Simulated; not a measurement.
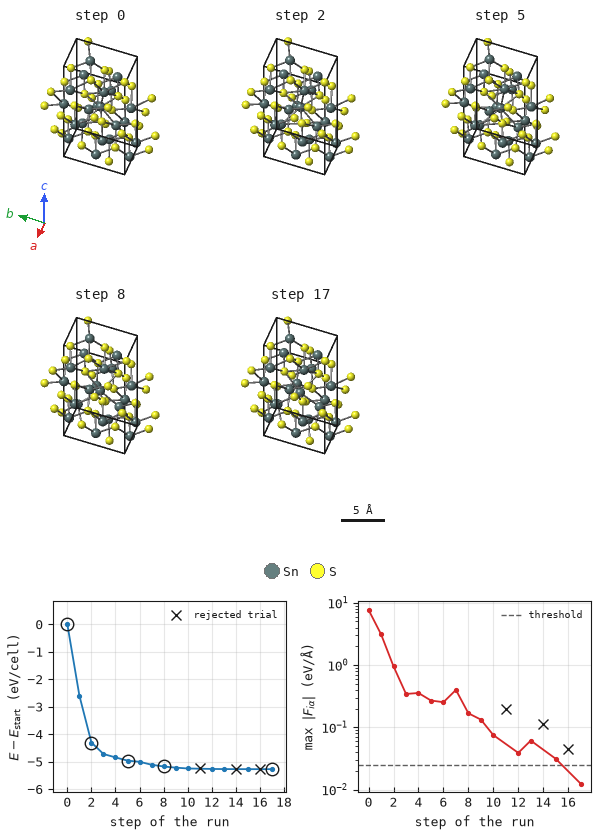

Frames of a relaxation of a defect cell of composition Sn₁₇S₁₆, marked on the history of the run. A ball-and-stick model of the cell of the calculation (origin shifted), seen from a free direction.

Case: Sn interstitial, charge +0, atoms relaxed at the host's cell.

Level of theory: DFT PBE, scalar-relativistic, plane waves, PAW. Settings: plane-wave cutoff 420 eV; k-point mesh 2 × 2 × 2; occupations gaussian; smearing width 0.01 eV; no spin polarisation; atoms relaxed in a fixed cell; force threshold 0.025 eV/Å; at most 45 steps.

Describe the path.

The largest move is that of a Sn atom, 0.83 Å along [1 0 −2]. Largest moves by element: Sn 0.83 Å, S 0.81 Å. The cell stays as it was. Among the contacts that change: S–Sn 2.684 → 3.826 Å, Sn–Sn 2.489 → 3.243 Å, S–Sn 2.431 → 3.132 Å, Sn–Sn 2.328 → 2.991 Å. New near contacts form, among them: S–Sn (3.39 → 2.74 Å). Bond angles that change, for instance: Sn–Sn–S 132.4° → 176.3°, Sn–S–Sn 171.1° → 137.8°, S–Sn–Sn 133.7° → 104.1°. After 14 accepted moves (17 points after the start) the energy has fallen by 5.270 eV per cell of the calculation. The largest force component goes from 7.7 to 0.012 eV/Å. The line search rejected the trial steps at points 11, 14, 16 of the run, counted from 0. The run took 6.6 min on 4 threads of Arm Neoverse V1 (shared host), peak memory 3.5 GiB. From step 0 to 2: a Sn atom moves most (0.39 Å), energy −4.300 eV per cell of the calculation. From step 2 to 5: an S atom moves most (0.30 Å), energy −0.660 eV per cell of the calculation. From step 5 to 8: a Sn atom moves most (0.46 Å), energy −0.214 eV per cell of the calculation. From step 8 to 17: a Sn atom moves most (0.32 Å), energy −97.4 meV per cell of the calculation.
